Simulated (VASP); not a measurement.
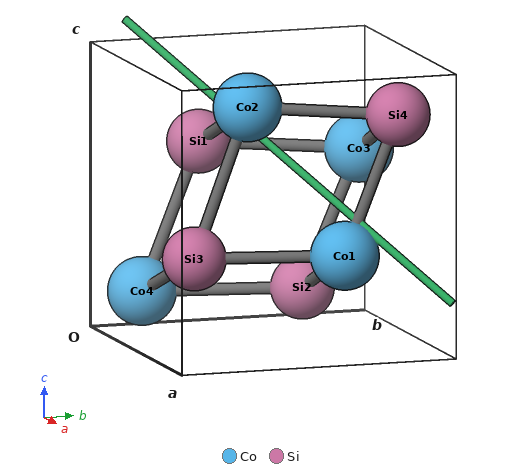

The coloured rod is the axis of a symmetry operation of the crystal. Crystal: CoSi, coordinates from a relaxation with VASP Kohn-Sham DFT of a periodic cell, BLYP, VASP PAW PBE potentials, recommended (VASP 6.6.1). Geometry calculated from the standardised cell; symmetry tolerance 0.002 Å.

a = 4.505 Å, b = 4.505 Å, c = 4.505 Å, α = 90.00°, β = 90.00°, γ = 90.00°.

```tsv
atom	x	y	z
Co1	0.8593	0.6407	0.3593
Co2	0.6407	0.3593	0.8593
Co3	0.3593	0.8593	0.6407
Co4	0.1407	0.1407	0.1407
Si1	0.1588	0.3412	0.6588
Si2	0.3412	0.6588	0.1588
Si3	0.6588	0.1588	0.3412
Si4	0.8412	0.8412	0.8412
```

Take the operation x, y, z → −z+1, x−1/2, −y+3/2.

### What kind of operation is it, and where does it lie?

It is a 3₁ screw rotation with translation (−1/3, −1/3, 1/3), about the line along [−1 −1 1] through (2/3, 1/2, 2/3).

### Onto which atom does it carry each atom (up to whole multiples of a, b and c)?

Co1 → Co2, Co2 → Co4, Co3 → Co3, Co4 → Co1, Si1 → Si2, Si2 → Si4, Si3 → Si3, Si4 → Si1.

Run time: the BLYP cell relaxation behind this (8 atoms in its input) took 8.4 min of wall time on one MPI rank of AMD EPYC 9R45 (Zen 5). Launch command: `mpirun -np 1 vasp_std > vasp.out`. The host was shared with other jobs.
